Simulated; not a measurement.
# GdScGe: single-point calculation (part 2 of 4)

The same run, continued: GdScGe (slab, 12 atoms in the cell); DFT, PBE, plane waves, PAW, spin-polarised; cutoff 420 eV, 7×7×1 k-mesh, Gaussian smearing of 0.1 eV, collinear spins. The structure derives from a Materials Project entry. Some settings of this run were made unusual or wrong on purpose.

Geometry of the input (Å; fractional positions):
```
4.2596  0.0000  0.0000
0.0000  4.2596  0.0000
0.0000  0.0000  30.4476
Gd 0.0000  0.0000  0.2792
Ge 0.5000  0.5000  0.3059
Sc 0.0000  0.5000  0.3708
Sc 0.5000  0.0000  0.3708
Ge 0.5000  0.5000  0.4357
Gd 0.0000  0.0000  0.4625
Gd 0.5000  0.5000  0.5369
Ge 0.0000  0.0000  0.5645
Sc 0.5000  0.0000  0.6295
Sc 0.0000  0.5000  0.6295
Ge 0.0000  0.0000  0.6952
Gd 0.5000  0.5000  0.7174
```

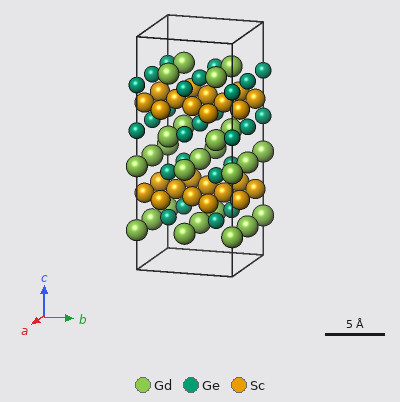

*The structure (spheres-only view of the 2 × 2 repeat of the cell, with the vacuum cut short, seen slightly off an axis).*

**Output, continued**
```
SCF iter   1: F=—  HF=-63055.034614 eV  |F-HF|=—  |Δ(HF+E_count)|=         —  Δρ=1.32e-1 (↑1.01e-1 ↓1.32e-1)  dr2=5.12e1  dr2_m=6.78e1  M=30.371 μB ∫|m|=30.981 μB  β_m=0.30  ethr=3.10e-3  p=0.000 e·Å  D=4.75e-6 V/Å  ΔV_dip=-0.00 eV  dr2_dipole=2.00e-1  V_vac-E_F(+/−)=7.04/7.04 eV  ⟨swp⟩=7.5  Hψ=10515  notcnv=0
efield: sawtooth ramp at fractional position 0.9783 (placed from the atoms, in the widest stretch of the axis that holds none; the zero of the levels goes with the place), width 0.0400; the density the first Hamiltonian is built on has a dipole p = 0.000 e·Å; the dipole correction subtracts the counter field D = 4.75e-6 V/Å, which shifts the + side's vacuum level by -0.00 eV against the − side's; the planar-averaged density in the ramp window peaks in size at 7.1e-6 e/Å³
preconditioner: auto → LDOS  [metal: Δε(μ)=0.040 eV  Ē_g=14.292 eV  σ=0.100 eV  W_gap=0.22  n_scr=124 (ndim 8)  ℏωp=18.2 eV  f_vac=0.438  D(μ)=7.47/eV (n_scr^D=34)]
spin=Collinear: LDOS preconditioning applied to the charge; magnetization (m = ρ↑ − ρ↓) channel mixes plain (no charge-response kernel on spin).
SCF iter   2: F=—  HF=-63054.543810 eV  |F-HF|=—  |Δ(HF+E_count)|=   4.91e-1  Δρ=8.00e-2 (↑8.00e-2 ↓7.84e-2)  dr2=3.07e1  dr2_m=2.92e1  M=28.895 μB ∫|m|=29.527 μB  β_m=0.30  ethr=3.10e-3  p=-0.078 e·Å  D=-2.57e-2 V/Å  ΔV_dip=0.78 eV  dr2_dipole=1.48e1  V_vac-E_F(+/−)=4.61/3.82 eV  ⟨swp⟩=3.2  Hψ=5129  notcnv=0  defer=314  κ⁻¹=1.0e0(r=1)
SCF iter   3: F=—  HF=-63057.632744 eV  |F-HF|=—  |Δ(HF+E_count)|=    3.09e0  Δρ=7.22e-2 (↑5.79e-2 ↓7.22e-2)  dr2=1.26e1  dr2_m=2.11e1  M=30.339 μB ∫|m|=30.969 μB  β_m=0.30  ethr=3.10e-3  p=0.058 e·Å  D=1.91e-2 V/Å  ΔV_dip=-0.58 eV  dr2_dipole=1.15e0  V_vac-E_F(+/−)=3.98/4.56 eV  ⟨swp⟩=3.8  Hψ=3857  notcnv=0  defer=303  κ⁻¹=4.1e-2(r=2)
SCF iter   4: F=—  HF=-63058.364789 eV  |F-HF|=—  |Δ(HF+E_count)|=   7.32e-1  Δρ=7.56e-2 (↑4.16e-2 ↓7.56e-2)  dr2=1.03e2  dr2_m=1.11e1  M=27.677 μB ∫|m|=28.465 μB  β_m=0.30  ethr=3.10e-3  p=0.019 e·Å  D=6.09e-3 V/Å  ΔV_dip=-0.19 eV  dr2_dipole=4.25e1  V_vac-E_F(+/−)=2.41/2.60 eV  ⟨swp⟩=4.0  Hψ=4606  notcnv=0  defer=294  κ⁻¹=8.8e-3(r=3)
SCF iter   5: F=—  HF=-63061.231899 eV  |F-HF|=—  |Δ(HF+E_count)|=    2.87e0  Δρ=1.63e-1 (↑4.27e-2 ↓1.63e-1)  dr2=5.80e2  dr2_m=2.55e1  M=23.678 μB ∫|m|=24.520 μB  β_m=0.30  ethr=3.10e-3  p=0.064 e·Å  D=2.10e-2 V/Å  ΔV_dip=-0.64 eV  dr2_dipole=2.15e2  V_vac-E_F(+/−)=2.55/3.19 eV  ⟨swp⟩=2.3  Hψ=2986  notcnv=0  defer=295  κ⁻¹=8.6e-4(r=4)
SCF iter   6: F=—  HF=-63059.667315 eV  |F-HF|=—  |Δ(HF+E_count)|=    1.56e0  Δρ=1.02e-1 (↑6.26e-2 ↓1.02e-1)  dr2=3.86e2  dr2_m=4.61e0  M=24.253 μB ∫|m|=25.037 μB  β_m=0.30  ethr=3.10e-3  p=-0.024 e·Å  D=-8.01e-3 V/Å  ΔV_dip=0.24 eV  dr2_dipole=1.41e2  V_vac-E_F(+/−)=2.95/2.71 eV  ⟨swp⟩=2.8  Hψ=3837  notcnv=0  defer=294  κ⁻¹=3.9e-4(r=5)
SCF iter   7: F=—  HF=-63058.965353 eV  |F-HF|=—  |Δ(HF+E_count)|=   7.02e-1  Δρ=8.53e-2 (↑7.27e-2 ↓8.53e-2)  dr2=3.70e2  dr2_m=1.66e0  M=24.214 μB ∫|m|=24.955 μB  β_m=0.30  ethr=3.10e-3  p=-0.061 e·Å  D=-1.99e-2 V/Å  ΔV_dip=0.60 eV  dr2_dipole=1.33e2  V_vac-E_F(+/−)=2.90/2.30 eV  ⟨swp⟩=1.6  Hψ=2854  notcnv=0  defer=298  κ⁻¹=3.7e-4(r=6)
SCF iter   8: F=—  HF=-63058.677753 eV  |F-HF|=—  |Δ(HF+E_count)|=   2.88e-1  Δρ=7.92e-2 (↑7.92e-2 ↓7.16e-2)  dr2=3.42e2  dr2_m=8.70e-1  M=24.291 μB ∫|m|=24.982 μB  β_m=0.30  ethr=3.10e-3  p=-0.074 e·Å  D=-2.43e-2 V/Å  ΔV_dip=0.74 eV  dr2_dipole=1.22e2  V_vac-E_F(+/−)=2.86/2.12 eV  ⟨swp⟩=1.6  Hψ=2733  notcnv=0  defer=301  κ⁻¹=3.5e-5(r=7)
SCF iter   9: F=—  HF=-63057.909850 eV  |F-HF|=—  |Δ(HF+E_count)|=   7.68e-1  Δρ=8.12e-2 (↑8.12e-2 ↓2.62e-2)  dr2=1.49e2  dr2_m=5.54e0  M=26.051 μB ∫|m|=26.589 μB  β_m=0.30  ethr=3.10e-3  p=-0.068 e·Å  D=-2.23e-2 V/Å  ΔV_dip=0.68 eV  dr2_dipole=5.43e1  V_vac-E_F(+/−)=2.61/1.93 eV  ⟨swp⟩=1.7  Hψ=2764  notcnv=0  defer=310  κ⁻¹=1.6e-5(r=8)
SCF iter  10: F=—  HF=-63057.763816 eV  |F-HF|=—  |Δ(HF+E_count)|=   1.46e-1  Δρ=7.57e-2 (↑7.57e-2 ↓1.83e-2)  dr2=1.12e2  dr2_m=5.71e0  M=26.559 μB ∫|m|=27.061 μB  β_m=1.00  ethr=3.10e-3  p=-0.061 e·Å  D=-2.00e-2 V/Å  ΔV_dip=0.61 eV  dr2_dipole=4.01e1  V_vac-E_F(+/−)=2.48/1.87 eV  ⟨swp⟩=2.0  Hψ=2862  notcnv=0  defer=304  κ⁻¹=1.4e-5(r=8)
SCF iter  11: F=—  HF=-63057.498286 eV  |F-HF|=—  |Δ(HF+E_count)|=   2.66e-1  Δρ=5.89e-2 (↑5.89e-2 ↓1.17e-2)  dr2=3.78e1  dr2_m=5.51e0  M=27.816 μB ∫|m|=28.254 μB  β_m=1.00  ethr=3.10e-3  p=-0.072 e·Å  D=-2.35e-2 V/Å  ΔV_dip=0.72 eV  dr2_dipole=1.28e1  V_vac-E_F(+/−)=2.60/1.88 eV  ⟨swp⟩=2.3  Hψ=3441  notcnv=0  defer=304  κ⁻¹=2.2e-6(r=8)
SCF iter  12: F=—  HF=-63058.058280 eV  |F-HF|=—  |Δ(HF+E_count)|=   5.60e-1  Δρ=8.95e-2 (↑3.68e-2 ↓8.95e-2)  dr2=9.36e1  dr2_m=1.70e1  M=27.825 μB ∫|m|=28.277 μB  β_m=0.30  ethr=3.10e-3  p=-0.074 e·Å  D=-2.44e-2 V/Å  ΔV_dip=0.74 eV  dr2_dipole=4.97e1  V_vac-E_F(+/−)=2.47/1.72 eV  ⟨swp⟩=3.4  Hψ=4402  notcnv=0  defer=305  κ⁻¹=3.3e-6(r=8)
SCF iter  13: F=—  HF=-63058.544826 eV  |F-HF|=—  |Δ(HF+E_count)|=   4.87e-1  Δρ=3.08e-2 (↑3.08e-2 ↓2.25e-2)  dr2=4.25e0  dr2_m=3.09e0  M=29.201 μB ∫|m|=29.635 μB  β_m=1.00  ethr=3.10e-3  p=-0.075 e·Å  D=-2.44e-2 V/Å  ΔV_dip=0.74 eV  dr2_dipole=7.71e-1  V_vac-E_F(+/−)=2.53/1.79 eV  ⟨swp⟩=4.0  Hψ=5228  notcnv=0  defer=301  κ⁻¹=6.5e-6(r=8)
SCF iter  14: F=—  HF=-63058.722417 eV  |F-HF|=—  |Δ(HF+E_count)|=   1.78e-1  Δρ=3.09e-2 (↑1.29e-2 ↓3.09e-2)  dr2=1.38e1  dr2_m=2.30e0  M=29.776 μB ∫|m|=30.265 μB  β_m=0.30  ethr=2.47e-3  p=-0.079 e·Å  D=-2.58e-2 V/Å  ΔV_dip=0.79 eV  dr2_dipole=1.11e1  V_vac-E_F(+/−)=2.42/1.63 eV  ⟨swp⟩=3.8  Hψ=6040  notcnv=0  defer=300  κ⁻¹=2.4e-5(r=8)
SCF iter  15: F=—  HF=-63059.205626 eV  |F-HF|=—  |Δ(HF+E_count)|=   4.83e-1  Δρ=2.24e-2 (↑9.78e-3 ↓2.24e-2)  dr2=3.34e0  dr2_m=1.14e0  M=30.362 μB ∫|m|=30.842 μB  β_m=1.00  ethr=2.47e-3  p=-0.052 e·Å  D=-1.71e-2 V/Å  ΔV_dip=0.52 eV  dr2_dipole=1.40e0  V_vac-E_F(+/−)=2.36/1.84 eV  ⟨swp⟩=4.3  Hψ=4271  notcnv=1  defer=303  κ⁻¹=1.9e-5(r=8)
SCF iter  16: F=—  HF=-63059.224967 eV  |F-HF|=—  |Δ(HF+E_count)|=   1.93e-2  Δρ=1.00e-2 (↑9.63e-3 ↓1.00e-2)  dr2=5.14e0  dr2_m=2.08e-3  M=30.377 μB ∫|m|=30.915 μB  β_m=1.20  ethr=1.94e-3  p=-0.003 e·Å  D=-1.11e-3 V/Å  ΔV_dip=0.03 eV  dr2_dipole=1.56e0  V_vac-E_F(+/−)=2.42/2.39 eV  ⟨swp⟩=4.1  Hψ=5160  notcnv=0  defer=302
Mixer restart at iter 16: flushing history
spin-set hold released at iteration 16 (site moments' squared step at or under half its running peak, from the soft ceiling on): the magnetisation degrees of freedom join the quasi-Newton model from the next iteration; the mixer history was flushed
SCF iter  17: F=—  HF=-63059.018709 eV  |F-HF|=—  |Δ(HF+E_count)|=   2.06e-1  Δρ=1.10e-2 (↑3.72e-3 ↓1.10e-2)  dr2=4.60e-1  dr2_m=2.26e-1  M=29.795 μB ∫|m|=30.363 μB  β_m=0.30  ethr=1.94e-3  p=0.004 e·Å  D=1.29e-3 V/Å  ΔV_dip=-0.04 eV  dr2_dipole=6.05e-4  V_vac-E_F(+/−)=2.48/2.51 eV  ⟨swp⟩=4.5  Hψ=6594  notcnv=0  defer=301
density mixer auto → msr1: a metal under ldos (density of states about μ 2.54 of a free-electron gas's, 124 screened modes)
SCF iter  18: F=—  HF=-63059.155135 eV  |F-HF|=—  |Δ(HF+E_count)|=   1.36e-1  Δρ=6.61e-3 (↑2.90e-3 ↓6.61e-3)  dr2=1.22e0  dr2_m=2.49e-2  M=30.435 μB ∫|m|=30.982 μB  β_m=0.15  ethr=2.68e-4  p=0.008 e·Å  D=2.71e-3 V/Å  ΔV_dip=-0.08 eV  dr2_dipole=4.44e-1  V_vac-E_F(+/−)=2.40/2.49 eV  ⟨swp⟩=2.9  Hψ=4068  notcnv=0  defer=285
SCF iter  19: F=—  HF=-63059.209924 eV  |F-HF|=—  |Δ(HF+E_count)|=   5.48e-2  Δρ=2.11e-2 (↑2.21e-3 ↓2.11e-2)  dr2=5.27e0  dr2_m=6.12e-1  M=29.592 μB ∫|m|=30.160 μB  β_m=0.13  ethr=2.68e-4  p=0.011 e·Å  D=3.46e-3 V/Å  ΔV_dip=-0.11 eV  dr2_dipole=1.83e0  V_vac-E_F(+/−)=2.49/2.59 eV  ⟨swp⟩=2.7  Hψ=4402  notcnv=0  defer=285  recentre
SCF iter  20: F=—  HF=-63059.213088 eV  |F-HF|=—  |Δ(HF+E_count)|=   3.16e-3  Δρ=3.85e-3 (↑1.42e-3 ↓3.85e-3)  dr2=2.72e-1  dr2_m=1.32e-2  M=30.427 μB ∫|m|=30.973 μB  β_m=0.24  ethr=2.68e-4  p=0.013 e·Å  D=4.13e-3 V/Å  ΔV_dip=-0.13 eV  dr2_dipole=1.16e-1  V_vac-E_F(+/−)=2.42/2.55 eV  ⟨swp⟩=2.2  Hψ=3320  notcnv=0  defer=291
SCF iter  21: F=—  HF=-63059.298519 eV  |F-HF|=—  |Δ(HF+E_count)|=   8.54e-2  Δρ=1.13e-2 (↑8.69e-4 ↓1.13e-2)  dr2=2.71e0  dr2_m=1.57e-1  M=30.114 μB ∫|m|=30.672 μB  β_m=0.14  ethr=1.58e-4  p=0.017 e·Å  D=5.60e-3 V/Å  ΔV_dip=-0.17 eV  dr2_dipole=1.27e0  V_vac-E_F(+/−)=2.50/2.67 eV  ⟨swp⟩=2.1  Hψ=4108  notcnv=0  defer=291  recentre
SCF iter  22: F=—  HF=-63059.299727 eV  |F-HF|=—  |Δ(HF+E_count)|=   1.21e-3  Δρ=1.15e-2 (↑9.12e-4 ↓1.15e-2)  dr2=2.05e0  dr2_m=1.82e-1  M=30.153 μB ∫|m|=30.710 μB  β_m=0.13  ethr=1.58e-4  p=0.014 e·Å  D=4.54e-3 V/Å  ΔV_dip=-0.14 eV  dr2_dipole=9.29e-1  V_vac-E_F(+/−)=2.54/2.68 eV  ⟨swp⟩=1.6  Hψ=2612  notcnv=0  defer=295
SCF iter  23: F=—  HF=-63059.372371 eV  |F-HF|=—  |Δ(HF+E_count)|=   7.26e-2  Δρ=3.43e-2 (↑2.09e-3 ↓3.43e-2)  dr2=1.76e1  dr2_m=1.49e0  M=29.399 μB ∫|m|=29.972 μB  β_m=0.09  ethr=1.58e-4  p=0.014 e·Å  D=4.43e-3 V/Å  ΔV_dip=-0.13 eV  dr2_dipole=7.45e0  V_vac-E_F(+/−)=2.63/2.77 eV  ⟨swp⟩=1.5  Hψ=2261  notcnv=0  defer=295  recentre
SCF iter  24: F=—  HF=-63059.385119 eV  |F-HF|=—  |Δ(HF+E_count)|=   1.27e-2  Δρ=3.75e-2 (↑2.29e-3 ↓3.75e-2)  dr2=2.09e1  dr2_m=1.80e0  M=29.290 μB ∫|m|=29.867 μB  β_m=0.05  ethr=1.58e-4  p=0.014 e·Å  D=4.51e-3 V/Å  ΔV_dip=-0.14 eV  dr2_dipole=8.80e0  V_vac-E_F(+/−)=2.63/2.77 eV  ⟨swp⟩=1.0  Hψ=2520  notcnv=0  defer=295
SCF iter  25: F=—  HF=-63059.329131 eV  |F-HF|=—  |Δ(HF+E_count)|=   5.60e-2  Δρ=2.30e-2 (↑1.46e-3 ↓2.30e-2)  dr2=7.97e0  dr2_m=6.92e-1  M=29.798 μB ∫|m|=30.360 μB  β_m=0.07  ethr=1.58e-4  p=0.013 e·Å  D=4.41e-3 V/Å  ΔV_dip=-0.13 eV  dr2_dipole=3.45e0  V_vac-E_F(+/−)=2.60/2.73 eV  ⟨swp⟩=1.5  Hψ=2179  notcnv=0  defer=295
SCF iter  26: F=—  HF=-63059.329164 eV  |F-HF|=—  |Δ(HF+E_count)|=   3.29e-5  Δρ=2.31e-2 (↑1.50e-3 ↓2.31e-2)  dr2=8.24e0  dr2_m=7.03e-1  M=29.795 μB ∫|m|=30.357 μB  β_m=0.04  ethr=1.58e-4  p=0.014 e·Å  D=4.66e-3 V/Å  ΔV_dip=-0.14 eV  dr2_dipole=3.58e0  V_vac-E_F(+/−)=2.58/2.72 eV  ⟨swp⟩=1.0  Hψ=2196  notcnv=0  defer=295
SCF iter  27: F=—  HF=-63059.305665 eV  |F-HF|=—  |Δ(HF+E_count)|=   2.35e-2  Δρ=1.44e-2 (↑1.08e-3 ↓1.44e-2)  dr2=3.21e0  dr2_m=2.81e-1  M=30.082 μB ∫|m|=30.638 μB  β_m=0.04  ethr=1.58e-4  p=0.014 e·Å  D=4.58e-3 V/Å  ΔV_dip=-0.14 eV  dr2_dipole=1.44e0  V_vac-E_F(+/−)=2.56/2.70 eV  ⟨swp⟩=1.0  Hψ=2162  notcnv=0  defer=295
SCF iter  28: F=—  HF=-63059.286478 eV  |F-HF|=—  |Δ(HF+E_count)|=   1.92e-2  Δρ=4.73e-3 (↑9.61e-4 ↓4.73e-3)  dr2=3.18e-1  dr2_m=3.81e-2  M=30.390 μB ∫|m|=30.942 μB  β_m=0.08  ethr=1.58e-4  p=0.013 e·Å  D=4.40e-3 V/Å  ΔV_dip=-0.13 eV  dr2_dipole=1.62e-1  V_vac-E_F(+/−)=2.54/2.67 eV  ⟨swp⟩=1.5  Hψ=2574  notcnv=0  defer=295
SCF iter  29: F=—  HF=-63059.282142 eV  |F-HF|=—  |Δ(HF+E_count)|=   4.34e-3  Δρ=1.87e-3 (↑1.03e-3 ↓1.87e-3)  dr2=3.51e-2  dr2_m=9.54e-3  M=30.463 μB ∫|m|=31.014 μB  β_m=0.16  ethr=1.58e-4  p=0.013 e·Å  D=4.20e-3 V/Å  ΔV_dip=-0.13 eV  dr2_dipole=1.93e-2  V_vac-E_F(+/−)=2.53/2.66 eV  ⟨swp⟩=1.3  Hψ=2209  notcnv=0  defer=295
SCF iter  30: F=—  HF=-63059.282121 eV  |F-HF|=—  |Δ(HF+E_count)|=   2.09e-5  Δρ=8.78e-4 (↑8.78e-4 ↓7.50e-4)  dr2=4.20e-3  dr2_m=3.01e-3  M=30.468 μB ∫|m|=31.020 μB  β_m=0.41  ethr=2.04e-5  p=0.012 e·Å  D=4.00e-3 V/Å  ΔV_dip=-0.12 eV  dr2_dipole=2.56e-4  V_vac-E_F(+/−)=2.54/2.66 eV  ⟨swp⟩=1.0  Hψ=2164  notcnv=0  defer=295
SCF iter  31: F=—  HF=-63059.282826 eV  |F-HF|=—  |Δ(HF+E_count)|=   7.05e-4  Δρ=8.77e-4 (↑4.16e-4 ↓8.77e-4)  dr2=6.16e-3  dr2_m=1.90e-3  M=30.429 μB ∫|m|=30.985 μB  β_m=0.70  ethr=2.44e-6  p=0.011 e·Å  D=3.71e-3 V/Å  ΔV_dip=-0.11 eV  dr2_dipole=1.34e-4  V_vac-E_F(+/−)=2.56/2.67 eV  ⟨swp⟩=2.0  Hψ=3705  notcnv=0  defer=295
SCF iter  32: F=—  HF=-63059.283954 eV  |F-HF|=—  |Δ(HF+E_count)|=   1.13e-3  Δρ=1.81e-3 (↑2.41e-4 ↓1.81e-3)  dr2=4.80e-2  dr2_m=4.46e-3  M=30.379 μB ∫|m|=30.941 μB  β_m=0.85  ethr=2.44e-6  p=0.010 e·Å  D=3.37e-3 V/Å  ΔV_dip=-0.10 eV  dr2_dipole=1.67e-2  V_vac-E_F(+/−)=2.59/2.69 eV  ⟨swp⟩=2.0  Hψ=3188  notcnv=0  defer=295  recentre
SCF iter  33: F=—  HF=-63059.285497 eV  |F-HF|=—  |Δ(HF+E_count)|=   1.54e-3  Δρ=3.31e-3 (↑2.21e-4 ↓3.31e-3)  dr2=1.72e-1  dr2_m=1.40e-2  M=30.342 μB ∫|m|=30.911 μB  β_m=0.58  ethr=2.44e-6  p=0.009 e·Å  D=2.84e-3 V/Å  ΔV_dip=-0.09 eV  dr2_dipole=7.96e-2  V_vac-E_F(+/−)=2.61/2.70 eV  ⟨swp⟩=1.8  Hψ=2657  notcnv=0  defer=295
SCF iter  34: F=—  HF=-63059.282585 eV  |F-HF|=—  |Δ(HF+E_count)|=   2.91e-3  Δρ=1.01e-3 (↑6.80e-5 ↓1.01e-3)  dr2=1.47e-2  dr2_m=1.36e-3  M=30.403 μB ∫|m|=30.972 μB  β_m=0.79  ethr=2.44e-6  p=0.008 e·Å  D=2.65e-3 V/Å  ΔV_dip=-0.08 eV  dr2_dipole=7.98e-3  V_vac-E_F(+/−)=2.61/2.70 eV  ⟨swp⟩=2.0  Hψ=3883  notcnv=0  defer=295
SCF iter  35: F=—  HF=-63059.283011 eV  |F-HF|=—  |Δ(HF+E_count)|=   4.26e-4  Δρ=7.45e-4 (↑5.11e-5 ↓7.45e-4)  dr2=8.59e-3  dr2_m=7.28e-4  M=30.414 μB ∫|m|=30.982 μB  β_m=0.87  ethr=2.44e-6  p=0.008 e·Å  D=2.68e-3 V/Å  ΔV_dip=-0.08 eV  dr2_dipole=4.70e-3  V_vac-E_F(+/−)=2.61/2.69 eV  ⟨swp⟩=1.1  Hψ=2165  notcnv=0  defer=295
SCF iter  36: F=—  HF=-63059.283199 eV  |F-HF|=—  |Δ(HF+E_count)|=   1.88e-4  Δρ=4.10e-4 (↑4.86e-5 ↓4.10e-4)  dr2=2.48e-3  dr2_m=2.04e-4  M=30.412 μB ∫|m|=30.979 μB  β_m=0.66  ethr=2.44e-6  p=0.008 e·Å  D=2.76e-3 V/Å  ΔV_dip=-0.08 eV  dr2_dipole=1.24e-3  V_vac-E_F(+/−)=2.61/2.69 eV  ⟨swp⟩=1.0  Hψ=2164  notcnv=0  defer=295
```

Run time: the run behind this (12 atoms in its input) took 3.2 min on 8 threads of Arm Neoverse N1, with a peak memory of 3 GiB. Command: `dft run input.yaml --threads 8 --pin off --max-ram 14336MiB --backend cpu --events-out ev --progress --plain --runs-dir out`. The host was shared with other jobs. The program was a development build.
